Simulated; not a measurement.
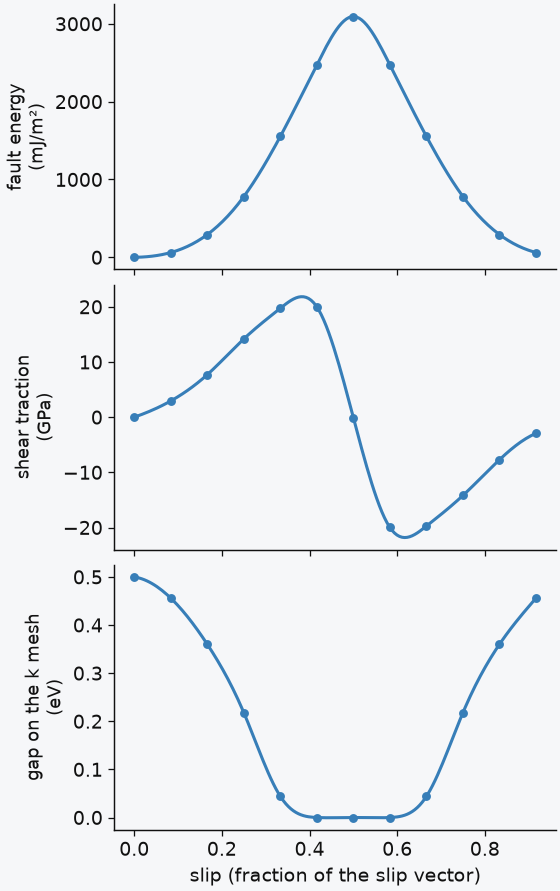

The picture above shows the fault energy, shear traction and gap on the k mesh against slip for SnO, space group P4/nmm (No. 129).

Starting cell:
```yaml
crystal:
  lattice:
    - [-2.69244, 2.69253, 0.00000]
    - [-2.69244, -2.69253, 0.00000]
    - [0.00000, 0.00000, 9.87555]
  atoms:
    - { symbol: Sn, position: [0.00007, 0.99993, 0.36617] }
    - { symbol: Sn, position: [0.99993, 0.00007, 0.86617] }
    - { symbol: Sn, position: [0.49993, 0.50007, 0.63383] }
    - { symbol: Sn, position: [0.50007, 0.49993, 0.13383] }
    - { symbol: O, position: [0.99990, 0.50010, 0.75000] }
    - { symbol: O, position: [0.00010, 0.49990, 0.25000] }
    - { symbol: O, position: [0.49990, 0.00010, 0.75000] }
    - { symbol: O, position: [0.50010, 0.99990, 0.25000] }
```

Method: rigid slide of a crystal across a plane by tilting cell vector c, one fault a cell, unrelaxed, by plane-wave density functional theory with PAW datasets, free energies less that of the undisturbed cell; scalar-relativistic. Level: r2SCAN, no spin polarisation.

- wave cutoff: 500 eV
- k mesh: 9×9×4
- occupations: Gaussian
- smearing width: 0.03 eV
- k shift: (0, 0, 0) (mesh steps)
- start: relaxed
- height of the cut: 0 (fraction of cell vector c)
- slip vector: (1, 1) (multiples of cell vectors a and b)

The points at slip 0.5833, 0.75 and 0.9167 follow from computed ones by symmetry.

How high is the barrier to slip, and is there a metastable fault?

The highest fault energy among the points, a lower bound to the barrier to rigid slip along this vector, is 3090 mJ/m² at slip 0.5; no local minimum, hence no metastable fault, shows among the points.

What does the shear traction do across the range?

It goes from 0.00 GPa at slip 0.0000 to −2.94 GPa at 0.9167, not monotonically, with a high of 19.99 GPa at 0.4167 and a low of −19.99 GPa at 0.5833.

How does the gap on the k mesh respond?

It is zero at slip 0.4167, 0.5000 and 0.5833 and open elsewhere, at most 0.500 eV at 0.0000.

What does the calculation give for the spacing at cut?

2.64 Å.

Keep in mind: gap closes along the scan on a mesh chosen for the insulator; narrow smearing for a metal; odd k mesh can miss points on the zone edge.

Time and hardware: 9 of the runs behind this (r2SCAN single point; inputs of 8 atoms) took 12 to 31 s of wall time each (median 22 s), on 2 threads of AMD EPYC 9R45 (Zen 5). Launch command: `dft run input.yaml --threads 2 --pin off --max-ram 5120MiB --backend cpu --events-out ev --progress --plain --runs-dir out`. The hosts were shared, so the times are rough. The program was a development build.
